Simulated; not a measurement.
# ZnSe: a failed or faulty run and its cure

System: ZnSe (F-43m, 2 atoms in the cell).
Method of the first run: DFT, PBE, plane waves, PAW.

The structure derives from an entry of the Crystallography Open Database. Text and figures count atoms from 1; the logs count them from 0 in places.

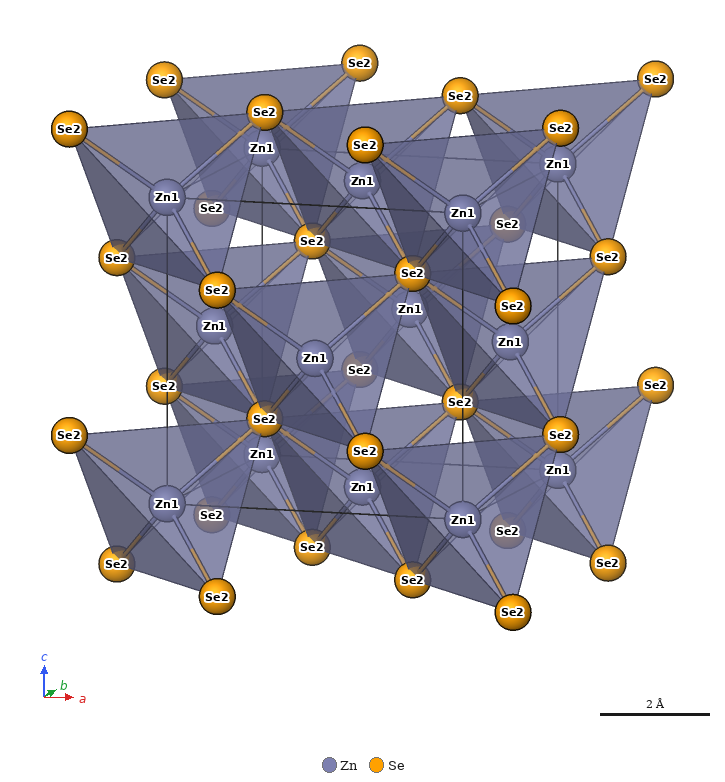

Fig. 1: The starting structure (polyhedral view of the cell 4 times as large as that of the calculation, set on its symmetry axes, seen slightly off an axis; polyhedra are completed across the faces of the cell; atoms are numbered from 1 in the order of the input). An atom can appear more than once, as a periodic image.

### Input, the first run
```yaml
crystal:
  lattice:
    - [0.0, 2.865920144, 2.865920144]
    - [2.865920144, 0.0, 2.865920144]
    - [2.865920144, 2.865920144, 0.0]
  atoms:
    - { symbol: Zn, position: [0.0, 0.0, 0.0] }
    - { symbol: Se, position: [0.75, 0.75, 0.75] }
basis:
  ecutwfc: 420
kpoints:
  mp_grid: { grid: [8, 8, 8] }
hamiltonian:
  xc: pbe
scf:
  occupations: { method: fixed }
  mixing: { algorithm: broyden, beta: 1.5, ndim: 1, preconditioner: none }
  max_iter: 80
output:
  forces: true
  eigenvalues: true
  stress: true
relax:
  adjacent_minimum: "off"
  f_tol: 0.001
  max_steps: 60
  cell: { stress_tol: 0.01 }
```

Command:
```bash
dft run input.yaml --threads 1 --pin off --max-ram 1228MiB --backend cpu --events-out ev --progress --plain --runs-dir out
```

Hardware: 1 thread of Arm Neoverse N1, 54 GiB of memory available, shared host.

### Output (the first run)
```
Error: invalid value for `scf.mixing.beta`: must be finite and in (0, 1]; got 1.5
```

> Diagnose this run and give a change of the input that cures it.

A setting was made wrong on purpose: mixing far too strong (`scf.mixing`). Undamped mixing lets the charge slosh. The program refused the input: “invalid value for `scf.mixing.beta`: must be finite and in (0, 1]; got 1.5”

A run of the same system that converges differs from this input as follows (lines with − go, lines with + come):
```diff
-  mixing: { algorithm: broyden, beta: 1.5, ndim: 1, preconditioner: none }
-  max_iter: 80
```

### Output, shortened to warnings, some set-up lines, iterations and results (the second run)
```
Basis set: ecut = 420 eV, 941 PW (Γ), exchange–correlation on 60×60×60 points (8 copies of the dense FFT grid, shifted against one another)
Symmetry: 24 space group operations
k-points: 29 of 512 (time reversal used)
Initial density: superposition of atomic densities (neutral atoms: chi_scale 0, normalization atom), corrected by the library's trained network
[...]
SCF iter   1: F=—  HF=-8789.536572 eV  |F-HF|=—  |Δ(HF+E_count)|=         —  Δρ=7.96e-4  dr2=4.98e-4  ethr=1.77e-3  ⟨swp⟩=5.0  Hψ=2373  notcnv=0  defer=51
SCF iter   2: F=—  HF=-8789.536332 eV  |F-HF|=—  |Δ(HF+E_count)|=   2.40e-4  Δρ=3.98e-4  dr2=3.88e-5  ethr=1.78e-6  ⟨swp⟩=2.1  Hψ=1000  notcnv=0  defer=53
SCF iter   3: F=—  HF=-8789.536352 eV  |F-HF|=—  |Δ(HF+E_count)|=   1.98e-5  Δρ=1.83e-4  dr2=1.05e-5  ethr=1.39e-7  ⟨swp⟩=2.0  Hψ=765  notcnv=0  defer=34
SCF iter   4: F=—  HF=-8789.536355 eV  |F-HF|=—  |Δ(HF+E_count)|=   2.79e-6  Δρ=7.77e-5  dr2=1.27e-6  ethr=3.75e-8  ⟨swp⟩=2.0  Hψ=754  notcnv=0  defer=37
SCF iter   5: F=-8789.536360 eV  HF=-8789.536360 eV  |F-HF|=8.09e-8  |Δ(HF+E_count)|=   5.05e-6  Δρ=8.22e-6  dr2=2.50e-8  ethr=4.54e-9  ⟨swp⟩=2.0  Hψ=784  notcnv=0  defer=52
[... 12 lines ...]
SCF iter   4: F=—  HF=-8789.536356 eV  |F-HF|=—  |Δ(HF+E_count)|=  4.55e-11  Δρ=1.27e-7  dr2=1.23e-11  ethr=1.22e-13 (applied; sched 1.00e-12)  ⟨swp⟩=2.0  Hψ=928  notcnv=0  …
SCF iter   5: F=—  HF=-8789.536356 eV  |F-HF|=—  |Δ(HF+E_count)|=  1.82e-12  Δρ=3.94e-8  dr2=9.30e-13  ethr=4.38e-14 (applied; sched 1.00e-12)  ⟨swp⟩=3.0  Hψ=928  notcnv=0  …
SCF iter   6: F=-8789.536356 eV  HF=-8789.536356 eV  |F-HF|=1.82e-12  |Δ(HF+E_count)|=    0.00e0  Δρ=1.20e-8  dr2=7.27e-14  ethr=1.00e-12  ⟨swp⟩=6.4  Hψ=2352  notcnv=0
SCF 3 converged in 6 iterations: F = -8789.536356 eV  dr2 = 7.27e-14
relax step   3: F+E_penalty+E_count = -8789.53635616 eV  Δ(F+E_penalty+E_count) = -3.565e-10 eV  max|allowed force component| = 2.660e-17 eV/Å  Δτ_max = 0.0000 Å  P = +0.007 …
basis re-selected at this cell: Δ(F+E_penalty+E_count) = -3.565e-10 eV, ΔP = +0.000 GPa vs the last step (what re-selecting the basis moved, of the pressure what is left beyond the Pulay correction that the steps carried, after the strain that the cell walked since its last selection, with what the …
SCF converged after 6 iterations
Free energy (F): -8789.536356 eV
Harris-Foulkes:  -8789.536356 eV  (|F-HF|=1.82e-12)
Internal energy: -8789.536356 eV  (E = F + TS)
E sigma→0 (E₀):  -8789.536356 eV
Fermi energy:    6.318053 eV
--- Per-component energies (eV) ---
  E_band       = -391.722836
  E_kinetic    = 249.337906
  E_local      = -4442.154202  (includes V_loc(G=0)·N_el)
  E_nonlocal   = 18.691654
  E_hartree    = 2055.475692
  E_xc         = -241.029291
  E_vxc        = -149.655235  (∫ρ·V_xc dr)
  E_paw        = -3739.770274  (= ΣΔE_a)
  E_vpaw       = -178.893412  (= ΣTr[D̂ρ^β])
  E_aug_tail   = -0.000934  (compensation charges beyond the density's cutoff)
  E_ewald      = -2690.086907
  E_smearing   = -0.000000  (= −TS)
  E_closure    = 0.000000  (closes the sum)
  Σ components = -8789.536356   (vs F -8789.536356, Δ=0.00e0)
--- Forces (eV/Å), atoms counted from 1 ---
  atom   1  Zn    -0.00000000    -0.00000000     0.00000000
  atom   2  Se     0.00000000    -0.00000000    -0.00000000
  max |Σ_I F_I| component: 3.01e-17 eV/Å
--- Stress (GPa, compression-positive) ---
        0.007296      -0.000000      -0.000000
       -0.000000       0.007296       0.000000
       -0.000000       0.000000       0.007296
  P = ⅓ Tr σ = 0.0073 GPa (0.073 kbar)
--- Relaxed structure (2 steps of the walk, 2 accepted, 1 SCFs on fresh bases) ---
  F+E_penalty+E_count = -8789.53635616 eV   max|allowed force component| = 2.660e-17 eV/Å   (the final SCF, on the basis selected at the relaxed cell)
  cell:  # Å, volume = 47.0974 Å³
    - [-1.019074406579118e-33, 2.8663043622857547, 2.8663043622857547]
    - [2.8663043622857547, 2.0381488131582364e-33, 2.8663043622857547]
    - [2.8663043622857547, 2.8663043622857547, 1.8343339318424127e-33]
  atoms:
    - { symbol: Zn, position: [6.972114423652124e-34, -7.028115342717603e-34, -7.308119938044998e-34] }
    - { symbol: Se, position: [0.7499999999999999, 0.7499999999999999, 0.7499999999999999] }
```

### The two runs side by side

```tsv
quantity	the first run	the second run
outcome	refused	converged
free energy per atom (eV)	–	−4394.7682
gap on the mesh (eV)	–	1.15
pressure (GPa)	–	0.01
volume per atom (Å³)	–	23.55
largest force (eV/Å)	–	0.000
SCF iterations	–	16
irreducible k-points	–	29
```
